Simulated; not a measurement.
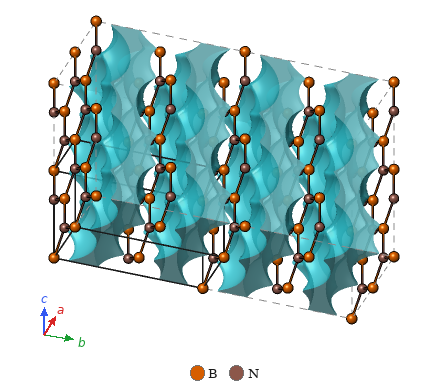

The teal surface encloses the points that the centre of a probe sphere of radius 0.20 Å can occupy in BN (Fmm2, No. 42), computed on a grid of about 0.10 Å (2×2×2 cells shown, view from a free direction; pale faces close the region where the box cuts it).

Atoms are hard spheres with Shannon crystal radii (six-coordinate where tabulated): B 0.41 Å, N 1.32 Å.

Source of the atomic positions: the input geometry of an electronic-structure calculation (not necessarily at equilibrium).

```cif
data_structure
_symmetry_space_group_name_H-M 'P 1'
_symmetry_Int_Tables_number 1
_cell_length_a 2.5019
_cell_length_b 6.5857
_cell_length_c 4.3266
_cell_angle_alpha 90.000
_cell_angle_beta 90.000
_cell_angle_gamma 90.000
_cell_volume 71.29
loop_
_atom_site_label
_atom_site_type_symbol
_atom_site_fract_x
_atom_site_fract_y
_atom_site_fract_z
_atom_site_occupancy
B1 B 0.50000 0.00000 0.50011 1
N1 N 0.50000 0.00000 0.16659 1
B2 B 0.50000 0.50000 0.00011 1
N2 N 0.50000 0.50000 0.66659 1
B3 B 0.00000 0.00000 0.00011 1
N3 N 0.00000 0.00000 0.66659 1
B4 B 0.00000 0.50000 0.50011 1
N4 N 0.00000 0.50000 0.16659 1
```

Do these regions connect?

Answer. Where they connect, they form a two-dimensional network in layers parallel to (010).

What share of the cell can the probe's centre reach?

Answer. About 28 % of the volume (20 Å³ of 71.3 Å³).

Give the largest included and the largest free sphere.

Answer. The largest sphere that fits anywhere has a diameter of 1.49 Å; the largest that can travel through the crystal, about 1.4 Å.

How does the connectivity change as the probe shrinks?

Answer. Below a radius of about 0.68 Å the space forms one-dimensional channels along [100]. Below a radius of about 0.56 Å the space forms a two-dimensional network in layers parallel to (010). Below a radius of about 0.12 Å the space forms a three-dimensional network. These are grid estimates, good to about 0.05 Å.

The run behind this (2 atoms in its input) needed 21 s of wall time on 2 threads of Arm Neoverse V2, with a peak memory of 0.32 GiB. Launch command: `dft run input.yaml --threads 2 --pin off --max-ram 3686MiB --backend cpu --events-out ev --progress --plain --runs-dir out`. The host was shared, so the time is rough. The program was a development build.
